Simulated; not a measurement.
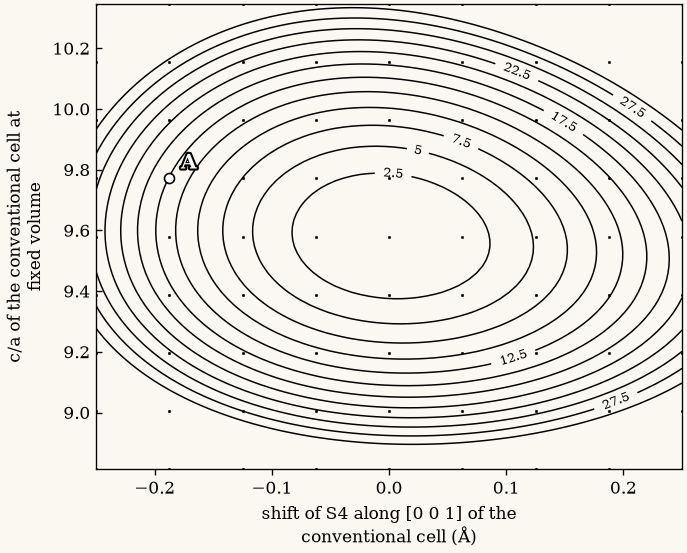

Al2ZnS4 (R3m, No. 160; 7 atoms in the cell). The energy is mapped over a free internal coordinate and the cell. Coordinates scanned: (1) shift of S4 along [0 0 1] of the conventional cell, Cartesian (0 0 −1), its symmetry partners moved as symmetry demands (measured in the relaxed cell); (2) c/a of the conventional cell at fixed volume. Nothing is relaxed (all other coordinates fixed). The grid has 9 × 9 points. Points are written as (first, second). Energies: meV/atom, counted from the lowest grid point. The band gap closes in part of the range. Computed with an electronic-structure code, DFT PBE+D3(BJ), scalar-relativistic, plane waves, PAW. Settings: cutoff 520 eV, k-mesh 12×12×12, gaussian smearing 0.03 eV, no spin polarisation.

The picture shows contour lines labelled in meV/atom (none above 30), dots at the grid points, the point A. Between grid points the surface is interpolated.

> Which way does the force act at A, and how strong is it?

A, at (−0.188 Å, 9.771), is not a stationary point. The computed force is 145 meV/atom for each Å towards larger values of the first coordinate and 19 meV/atom for each unit towards smaller values of the second coordinate.

Time and hardware: the run behind this (7 atoms in its input) took 18 min (wall time) on 4 threads of Intel Xeon Platinum 8488C (Sapphire Rapids). The command was `dft run input.yaml --threads 4 --pin off --max-ram 8192MiB --backend cpu --events-out ev --progress --plain --runs-dir out`. The host was shared with other jobs. The program was a development build.
